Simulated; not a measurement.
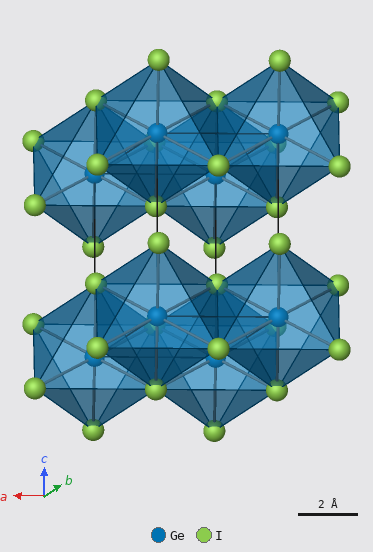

This is a symmetric starting cell of GeI2. Style: polyhedral. Shown: the cell of the calculation, from a free direction.

Computed with DFT r2SCAN, scalar-relativistic, plane waves, PAW. Settings: plane-wave cutoff 500 eV; k-point mesh 9 × 9 × 4; occupations gaussian; smearing width 0.02 eV; no spin polarisation.

The variant: The cell is strained by +7.5 % along c and −1.5 % across it (volume +4.4 %) and the I atoms are displaced by 0.20 Å relative to the cell: I2 0.20 Å along +c. No relaxation follows. The starting cell wasn't computed here and needn't be at equilibrium, so pressure and forces aren't due to the change alone.

Input file:
```yaml
crystal:
  lattice:
    - [4.0697412017, 0.0, 0.0]
    - [-2.0348706008, 3.5244992675, 0.0]
    - [0.0, 0.0, 7.3020339]
  atoms:
    - { symbol: Ge, position: [0.0, 0.0, 0.0] }
    - { symbol: I, position: [0.3333333333, 0.6666666667, 0.2770562195] }
    - { symbol: I, position: [0.6666666667, 0.3333333333, 0.7229437805] }
basis:
  ecutwfc: 500
kpoints:
  mp_grid: { grid: [9, 9, 4] }
hamiltonian:
  xc: r2scan
scf:
  occupations: { method: gaussian, width: 0.02 }
output:
  forces: true
  stress: true
  eigenvalues: true
```

Launched with:
```bash
dft run input.yaml --threads 1 --pin off --max-ram 1331MiB --backend cpu --events-out ev --progress --plain --runs-dir out
```

**What does the calculation give for the changed structure?**

Some distances before and after: Ge–I 2.927 → 3.101 Å. The space group stays P-3m1 (No. 164). The pressure is −0.8 GPa (not all of it need come from the change, since the unchanged cell can be under pressure at this level too). The principal stresses (compression positive) are −4.2 GPa along c and 0.9 GPa across it. The largest forces, 0.95 eV/Å, act on I2 and I3; on I2 it points along −c. The forces point straight back along the displacements (cosine −1.00).

Drawn alike, the variant:

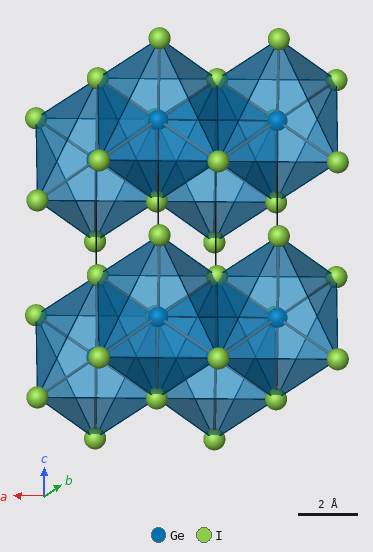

Timing: the r2SCAN single point behind this (3 atoms in its input) took 38 s (wall time) on one thread (processor not recorded). The program was a development build.
